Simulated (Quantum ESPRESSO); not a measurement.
# BAs: geometry relaxation (part 1 of 2)

The run: geometry relaxation of BAs (2 atoms in the cell). Method and program: Kohn-Sham DFT of a periodic cell, PBEsol with D3, SG15 PBE 1.2, no spin polarisation (Quantum ESPRESSO 7.5).

The structure derives from an entry of the Crystallography Open Database.

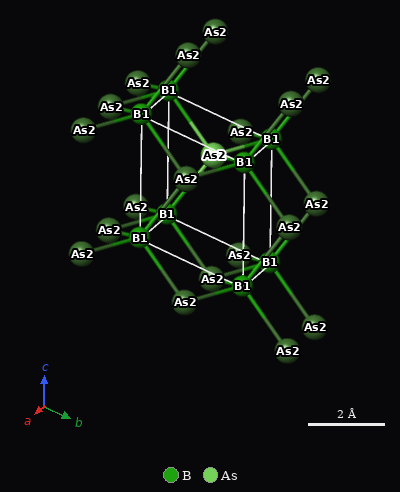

The input geometry (ball-and-stick view of the cell of the calculation, set on other vectors, seen slightly off an axis; neighbours outside the cell are drawn fainter; atoms are numbered from 1 in the order of the input). An atom can appear more than once, as a periodic image. Near neighbours in the periodic cell (some may lie outside the picture): B has 4 As at 1.94 to 2.11 Å; As has 4 B at 1.94 to 2.11 Å.

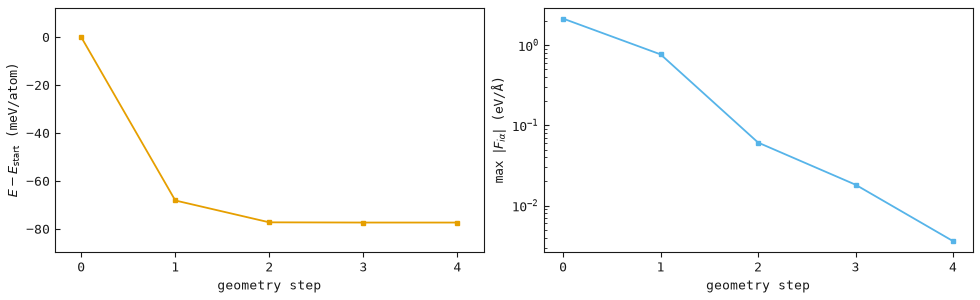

Progress of the relaxation, step by step (steps are counted from 0).

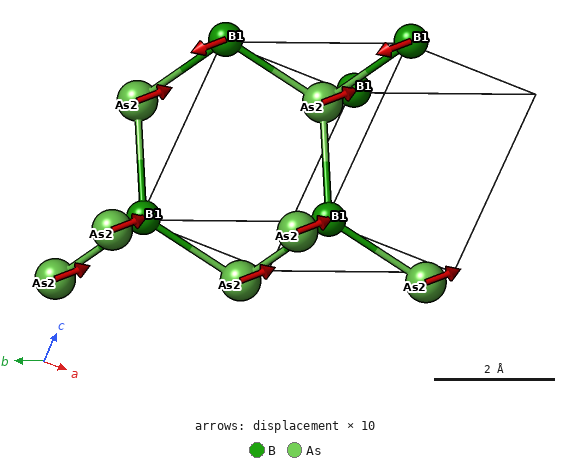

The starting structure with the displacements as red arrows, magnified 10 times (ball-and-stick view of the cell of the calculation, set on other vectors, with bonded neighbours outside it, seen at an oblique angle). The energy falls by 77.3 meV per atom in 4 geometry steps. The largest force component goes from 2.1 to 0.0036 eV/Å. The largest moves, 0.068 Å, are those of B1 and As2. By element the largest moves are B 0.068 Å, As 0.068 Å. The lattice vectors keep their values. Among the contacts that change: B1–As2 1.941 → 2.023 Å. Among the angles that change: As2–B1–As2 122.5° → 115.9°, B1–As2–B1 122.5° → 115.9°, B1–As2–B1 106.0° → 112.0°. The space group stays P1 (No. 1). (Atoms are counted from 1 in the order of the input.)

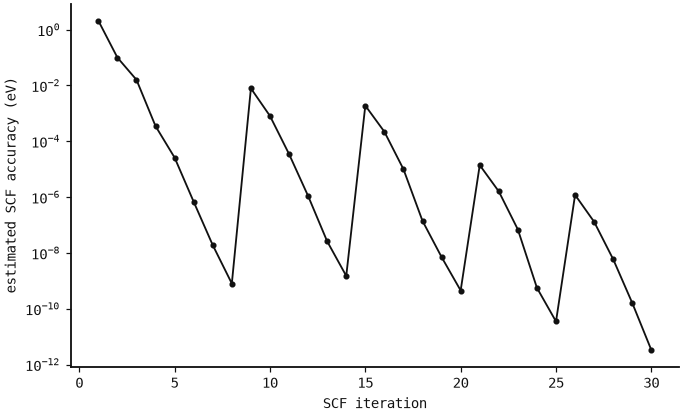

Convergence of the self-consistent field: estimated SCF accuracy against the iteration. The field takes 30 iterations in all.

These pictures come from the run below.

### Input
```
&CONTROL
  calculation = 'relax'
  prefix = 'pwscf'
  outdir = './tmp'
  pseudo_dir = './pseudo'
  tprnfor = .true.
  disk_io = 'low'
  nstep = 40
  forc_conv_thr = 0.0004
  etot_conv_thr = 1d-05
/
&SYSTEM
  ibrav = 0
  nat = 2
  ntyp = 2
  ecutwfc = 70
  nbnd = 9
  input_dft = 'pbesol'
  occupations = 'smearing'
  smearing = 'mv'
  degauss = 0.00734986
  vdw_corr = 'grimme-d3'
  dftd3_version = 3
/
&ELECTRONS
  conv_thr = 4d-10
  electron_maxstep = 120
  mixing_beta = 0.5
/
&IONS
  ion_dynamics = 'bfgs'
/
ATOMIC_SPECIES
B     10.8100 B_ONCV_PBE-1.2.upf
As    74.9216 As_ONCV_PBE-1.2.upf
CELL_PARAMETERS angstrom
   0.1101138900    2.4164211600    2.5149654300
   2.2863706500    0.0913426500    2.5337366700
   2.2675759600    2.4163977200    0.1101373300
ATOMIC_POSITIONS angstrom
B      4.4771639510    2.4995774832    2.6422299238
As     3.5748280340    3.7012840343    3.8707736487
K_POINTS automatic
8 8 8 0 0 0
```

Launched with:
```bash
OMP_NUM_THREADS=1 pw.x -in pw.in > pw.out
```

### What the program printed
```
This program is part of the open-source Quantum ESPRESSO suite
     for quantum simulation of materials; please cite
         "P. Giannozzi et al., J. Phys.:Condens. Matter 21 395502 (2009);
         "P. Giannozzi et al., J. Phys.:Condens. Matter 29 465901 (2017);
         "P. Giannozzi et al., J. Chem. Phys. 152 154105 (2020);
          URL
     in publications or presentations arising from this work. More details at

     IMPORTANT: XC functional enforced from input :
     Exchange-correlation= PBESOL
                           (   1   4  10   8   0   0   0)
     Any further DFT definition will be discarded
     Please, verify this is what you really want

     G-vector sticks info
     --------------------
     sticks:   dense  smooth     PW     G-vecs:    dense   smooth      PW
     Sum         777     777    245                13869    13869    2525

     Using Slab Decomposition

     bravais-lattice index     =            0
     lattice parameter (alat)  =       6.5941  a.u.
     unit-cell volume          =     175.2918 (a.u.)^3
     number of atoms/cell      =            2
     number of atomic types    =            2
     number of electrons       =         8.00
     number of Kohn-Sham states=            9
     kinetic-energy cutoff     =      70.0000  Ry
     charge density cutoff     =     280.0000  Ry
     scf convergence threshold =      4.0E-10
     mixing beta               =       0.5000
     number of iterations used =            8  plain     mixing
     energy convergence thresh.=      1.0E-05
     force convergence thresh. =      4.0E-04
     Exchange-correlation= PBESOL
                           (   1   4  10   8   0   0   0)
     nstep                     =           40

     celldm(1)=   6.594106  celldm(2)=   0.000000  celldm(3)=   0.000000
     celldm(4)=   0.000000  celldm(5)=   0.000000  celldm(6)=   0.000000

     crystal axes: (cart. coord. in units of alat)
               a(1) = (   0.031556   0.692493   0.720734 )
               a(2) = (   0.655224   0.026177   0.726113 )
               a(3) = (   0.649837   0.692487   0.031563 )

     reciprocal axes: (cart. coord. in units 2 pi/alat)
               b(1) = ( -0.821122  0.737991  0.714352 )
               b(2) = (  0.780628 -0.764472  0.700339 )
               b(3) = (  0.791622  0.734971 -0.740832 )

     PseudoPot. # 1 for B  read from file:
     B_ONCV_PBE-1.2.upf
     Pseudo is Norm-conserving, Zval =  3.0
     Generated using ONCVPSP code by D. R. Hamann
     Using radial grid of  602 points,  4 beta functions with:
                l(1) =   0
                l(2) =   0
                l(3) =   1
                l(4) =   1

     PseudoPot. # 2 for As read from file:
     As_ONCV_PBE-1.2.upf
     Pseudo is Norm-conserving, Zval =  5.0
     Generated using ONCVPSP code by D. R. Hamann
     Using radial grid of  602 points,  6 beta functions with:
                l(1) =   0
                l(2) =   0
                l(3) =   1
                l(4) =   1
                l(5) =   2
                l(6) =   2

     atomic species   valence    mass     pseudopotential
     B                 3.00    10.81000     B ( 1.00)
     As                5.00    74.92160     As( 1.00)

     No symmetry found

   Cartesian axes

     site n.     atom                  positions (alat units)
         1        B      tau(   1) = (   1.2830569   0.7163240   0.7572051  )
         2        As     tau(   2) = (   1.0244672   1.0607067   1.1092787  )

     --------------------------------------------
     DFT-D3 Dispersion Correction (3-body terms):
     --------------------------------------------
       Reference C6 values for interpolation:

         atom   Coordination number   C6
         B          0.000           214.36
         B          0.971           150.74
         B          1.944           106.23
         B          2.913            62.89
         B          4.586            56.06
         As         0.000           525.90
         As         0.989           508.38
         As         1.979           482.50
         As         2.971           448.57

       Values used:

         atom   Coordination number  R0_AB[au]  C6      C8
         B          4.014            3.039     56.25   2241.28
         As         6.801            3.461    448.57  34550.01

         Molecular C6 ( Ry / a.u.^6 ) =       820.35

     number of k points=   260  Marzari-Vanderbilt smearing, width (Ry)=  0.0073

     Number of k-points >= 100: set verbosity='high' to print them.

     Dense  grid:    13869 G-vectors     FFT dimensions: (  36,  36,  36)

     Initial potential from superposition of free atoms

     starting charge       7.9509, renormalised to       8.0000
     Starting wfcs are random

     Self-consistent Calculation

     iteration #  1     ecut=    70.00 Ry     beta= 0.50
     Davidson diagonalization with overlap
     ethr =  1.00E-02,  avg # of iterations =  8.2

     total energy              =     -18.28929936 Ry
     estimated scf accuracy    <       0.15443097 Ry

     iteration #  2     ecut=    70.00 Ry     beta= 0.50
     Davidson diagonalization with overlap
     ethr =  1.93E-03,  avg # of iterations =  1.0

     total energy              =     -18.31557451 Ry
     estimated scf accuracy    <       0.00745384 Ry

     iteration #  3     ecut=    70.00 Ry     beta= 0.50
     Davidson diagonalization with overlap
     ethr =  9.32E-05,  avg # of iterations =  2.3

     total energy              =     -18.31599482 Ry
     estimated scf accuracy    <       0.00121174 Ry

     iteration #  4     ecut=    70.00 Ry     beta= 0.50
     Davidson diagonalization with overlap
     ethr =  1.51E-05,  avg # of iterations =  2.3

     total energy              =     -18.31607107 Ry
     estimated scf accuracy    <       0.00002583 Ry

     iteration #  5     ecut=    70.00 Ry     beta= 0.50
     Davidson diagonalization with overlap
     ethr =  3.23E-07,  avg # of iterations =  3.3

     total energy              =     -18.31607530 Ry
     estimated scf accuracy    <       0.00000191 Ry

     iteration #  6     ecut=    70.00 Ry     beta= 0.50
     Davidson diagonalization with overlap
     ethr =  2.38E-08,  avg # of iterations =  1.1

     total energy              =     -18.31607561 Ry
     estimated scf accuracy    <       0.00000005 Ry

     iteration #  7     ecut=    70.00 Ry     beta= 0.50
     Davidson diagonalization with overlap
     ethr =  6.04E-10,  avg # of iterations =  2.0

     total energy              =     -18.31607563 Ry
     estimated scf accuracy    <          1.4E-09 Ry

     iteration #  8     ecut=    70.00 Ry     beta= 0.50
     Davidson diagonalization with overlap
     ethr =  1.71E-11,  avg # of iterations =  2.0

     End of self-consistent calculation

     Number of k-points >= 100: set verbosity='high' to print the bands.

     the Fermi energy is     9.4722 ev

!    total energy              =     -18.31607563 Ry
     estimated scf accuracy    <          5.9E-11 Ry
     smearing contrib. (-TS)   =       0.00002948 Ry
     internal energy E=F+TS    =     -18.31610511 Ry

     The total energy is F=E-TS. E is the sum of the following terms:
     one-electron contribution =       6.23020883 Ry
     hartree contribution      =       1.14592253 Ry
     xc contribution           =      -5.39001524 Ry
     ewald contribution        =     -20.28182914 Ry
     DFT-D3 Dispersion         =      -0.02039209 Ry

     convergence has been achieved in   8 iterations

     Forces acting on atoms (cartesian axes, Ry/au):

     atom    1 type  1   force =     0.08353393   -0.01365746   -0.01853666
     atom    2 type  2   force =    -0.08353393    0.01365746    0.01853666

     Total force =     0.122540     Total SCF correction =     0.000001

     BFGS Geometry Optimization
     Energy error            =      1.5E-02 Ry
     Gradient error          =      8.4E-02 Ry/Bohr

     number of scf cycles    =   1
     number of bfgs steps    =   0

     energy             new  =     -18.3160756255 Ry

     new trust radius        =       0.0866490165 bohr
     new conv_thr            =       0.0000000004 Ry

ATOMIC_POSITIONS (angstrom)
B                4.5213682048        2.4923502678        2.6324207435
As               3.5306237802        3.7085112497        3.8805828290

     NEW-OLD atomic charge density approx. for the potential

     Self-consistent Calculation

     iteration #  1     ecut=    70.00 Ry     beta= 0.50
     Davidson diagonalization with overlap
     ethr =  1.00E-06,  avg # of iterations =  7.7

     total energy              =     -18.32605279 Ry
     estimated scf accuracy    <       0.00058199 Ry

     iteration #  2     ecut=    70.00 Ry     beta= 0.50
     Davidson diagonalization with overlap
     ethr =  7.27E-06,  avg # of iterations =  1.0

     total energy              =     -18.32608125 Ry
     estimated scf accuracy    <       0.00005951 Ry

     iteration #  3     ecut=    70.00 Ry     beta= 0.50
     Davidson diagonalization with overlap
     ethr =  7.44E-07,  avg # of iterations =  1.0

     total energy              =     -18.32608718 Ry
     estimated scf accuracy    <       0.00000260 Ry

     iteration #  4     ecut=    70.00 Ry     beta= 0.50
     Davidson diagonalization with overlap
     ethr =  3.25E-08,  avg # of iterations =  1.0

     total energy              =     -18.32608736 Ry
     estimated scf accuracy    <       0.00000008 Ry

     iteration #  5     ecut=    70.00 Ry     beta= 0.50
     Davidson diagonalization with overlap
     ethr =  1.04E-09,  avg # of iterations =  2.0

     total energy              =     -18.32608737 Ry
     estimated scf accuracy    <          1.9E-09 Ry

     iteration #  6     ecut=    70.00 Ry     beta= 0.50
     Davidson diagonalization with overlap
     ethr =  2.43E-11,  avg # of iterations =  2.1

     End of self-consistent calculation

     Number of k-points >= 100: set verbosity='high' to print the bands.

     the Fermi energy is     9.5119 ev

!    total energy              =     -18.32608737 Ry
     estimated scf accuracy    <          1.1E-10 Ry
     smearing contrib. (-TS)   =      -0.00000384 Ry
     internal energy E=F+TS    =     -18.32608353 Ry
```

Run time: the PBEsol+D3 relaxation behind this (2 atoms in its input) took 2.3 min on one thread of Intel Xeon Platinum 8488C (Sapphire Rapids). The host was shared, so the time is rough.
